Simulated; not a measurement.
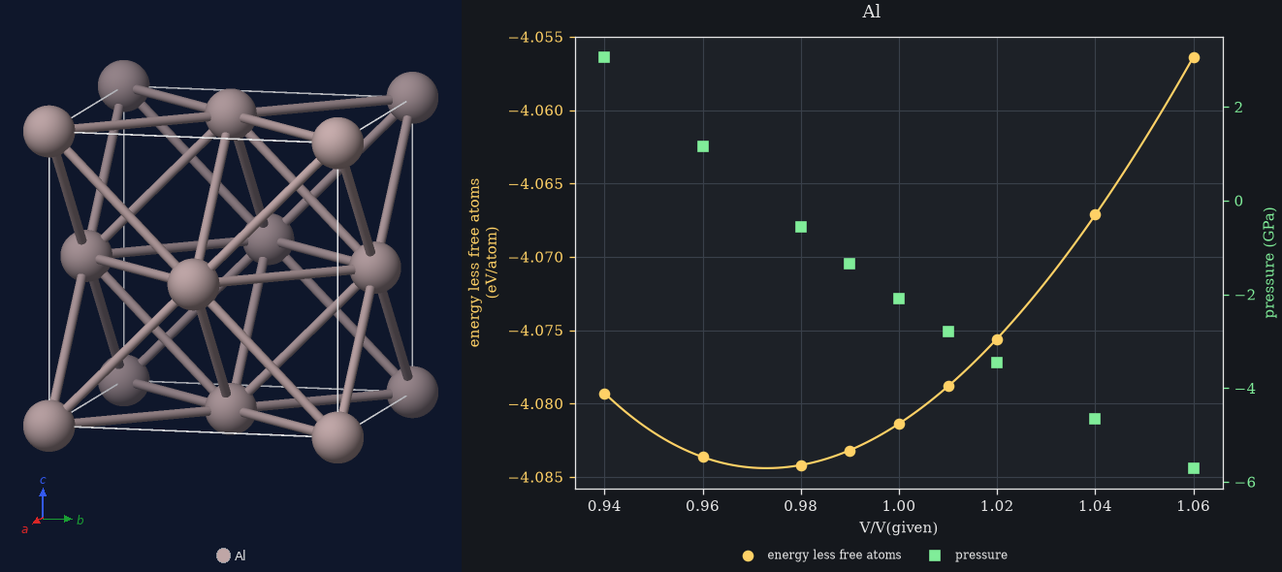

The figure shows the energy less free atoms and pressure against V/V(given) for Al, space group Fm-3m (No. 225). The conventional cell is drawn beside the plot.

The given structure:
```cif
data_structure
_symmetry_space_group_name_H-M 'P 1'
_symmetry_Int_Tables_number 1
_cell_length_a 2.8623
_cell_length_b 2.8623
_cell_length_c 2.8623
_cell_angle_alpha 60.000
_cell_angle_beta 60.000
_cell_angle_gamma 60.000
_cell_volume 16.58
loop_
_atom_site_label
_atom_site_type_symbol
_atom_site_fract_x
_atom_site_fract_y
_atom_site_fract_z
_atom_site_occupancy
Al1 Al 0.00000 0.00000 0.00000 1
```

Method: periodic Kohn-Sham DFT of a crystal at fixed atoms, scaled to the stated factor times the given cell; pressure positive in compression, energy less spherical unpolarised free atoms. Level: PBEsol.

method all-electron LAPW; relativity scalar; k mesh 14×14×14; occupations Fermi–Dirac; smearing width 0.05 eV; basis error target 1 (meV/atom); nucleus Gaussian.

V(given) is 16.58 Å³/atom.

> What equilibrium volume and bulk modulus follow from the curve?

A third-order Birch–Murnaghan fit gives V0 = 16.13 Å³/atom, B0 = 82.5 GPa and B′ = 5.0.

> How does the pressure vary with V/V(given)?

It falls from 3.063 GPa at V/V(given) 0.94 to −5.709 GPa at 1.06, and changes sign near 0.97.

Timing: 9 timed runs behind this needed 2 to 3.4 s of wall time each (median 2.3 s), on one thread of Arm Neoverse V2. Launch command: `dft run input.yaml --threads 1 --pin off --max-ram 3072MiB --backend cpu --events-out ev --progress --plain --runs-dir out`. The hosts were shared, so the times are rough. The program was a development build.
